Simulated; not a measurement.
The structure in question:

```xyz
3
Lattice="2.9194 0.0000 0.0000 -1.4597 2.5283 0.0000 0.0000 0.0000 4.7130" Properties=species:S:1:pos:R:3 pbc="T T T"
Ti    1.4597    0.8428    1.3137
Ti    0.0000    1.6855    3.3993
O     0.0000    0.0000    0.0000
```

Q: Characterise the structure given above.

A: The structure is one of Ti₂O. Space group P-3m1 (No. 164), lattice primitive hexagonal. The cell has 3 atoms, namely 2 Ti, 1 O.

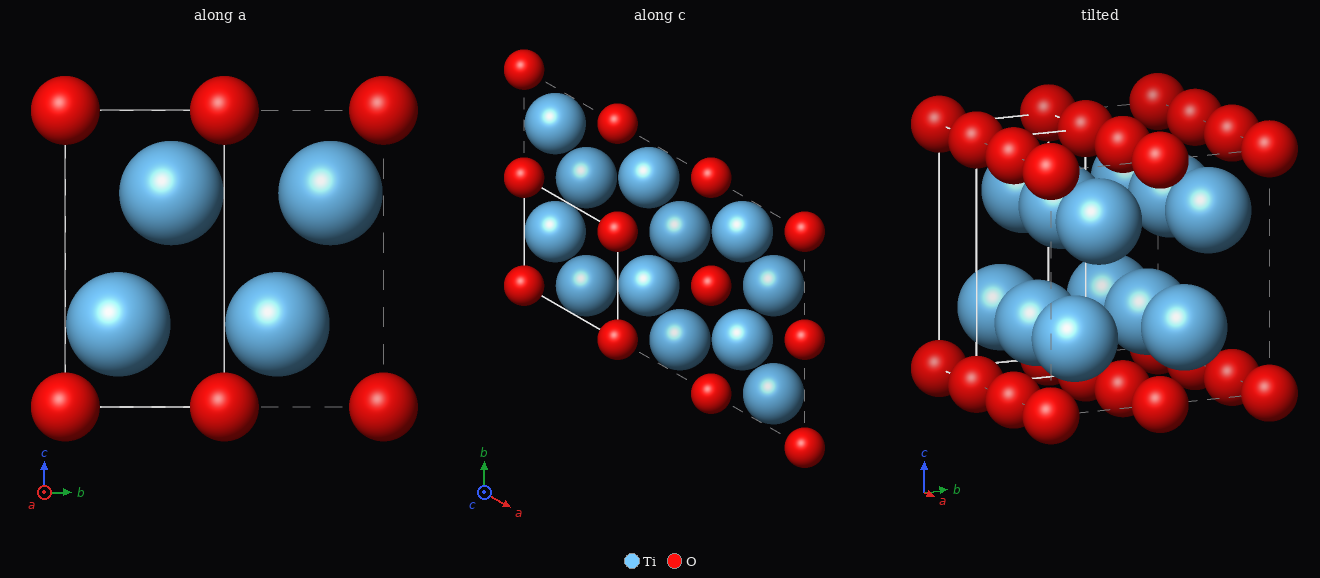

Spheres-only representation of a periodic structure, projected along the a axis, along the c axis and slightly off an axis. The solid box is one conventional unit cell, and 3×2×1 cells are shown.

It goes back to a structure as deposited in the Crystallography Open Database. Earlier steps of the study may have refined or changed the cell and positions. The program was used for an electronic-structure calculation on it.

At this level of theory the cell isn't at rest (compressed, at 12 GPa and force components up to 1.1 eV/Å), so its distances can differ from those at equilibrium, the more so the softer the solid.

The PBE single point behind this (3 atoms in its input) took 11 s of wall time on one thread of AMD EPYC 7R43 (Zen 3), with a peak memory of 0.51 GiB. Command: `dft run input.yaml --threads 1 --pin off --max-ram 2560MiB --backend cpu --events-out ev --progress --plain --runs-dir out`. The host was shared with other jobs. The program was a development build.
